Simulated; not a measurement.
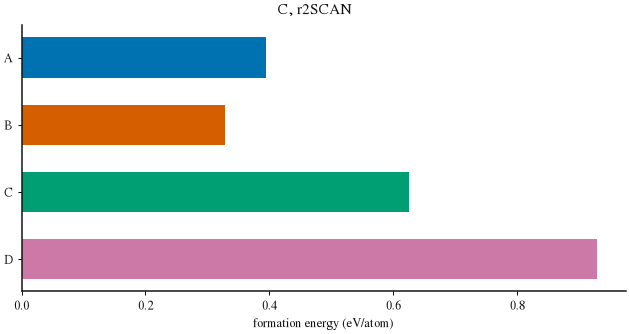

The plot gives the computed formation energies of the crystals made by putting other elements on the sites of C for C, space group P6_3/mmc (No. 194). The labels are replaced by letters. In alphabetical order the cases are: B; Ge; Pb; Sn.

Cell as given: a = 2.456 Å, b = 2.456 Å, c = 7.036 Å, α = 90.00°, β = 90.00°, γ = 120.00°; 4 atoms.

Method: elements put in turn on all sites of one element of the given relaxed cell, each crystal relaxed again keeping its symmetry; energy over elements is per atom, over the elements' standard states; plane waves with PAW datasets, Γ-centred k mesh; energies extrapolated to zero smearing. Level: r2SCAN, no spin polarisation.

- wave cutoff: 500 eV

> Which letter stands for which element in place of C?

A: Sn (0.3950 eV/atom); B: Pb (0.3283 eV/atom); C: Ge (0.6249 eV/atom); D: B (0.9286 eV/atom).

Run times: 5 timed runs behind this (r2SCAN cell relaxation; inputs of 4 atoms) took 18 s to 8.7 min of wall time each (median 5 min), on one thread of Arm Neoverse N1 or Arm Neoverse V1. The hosts were shared with other jobs. The program was a development build.
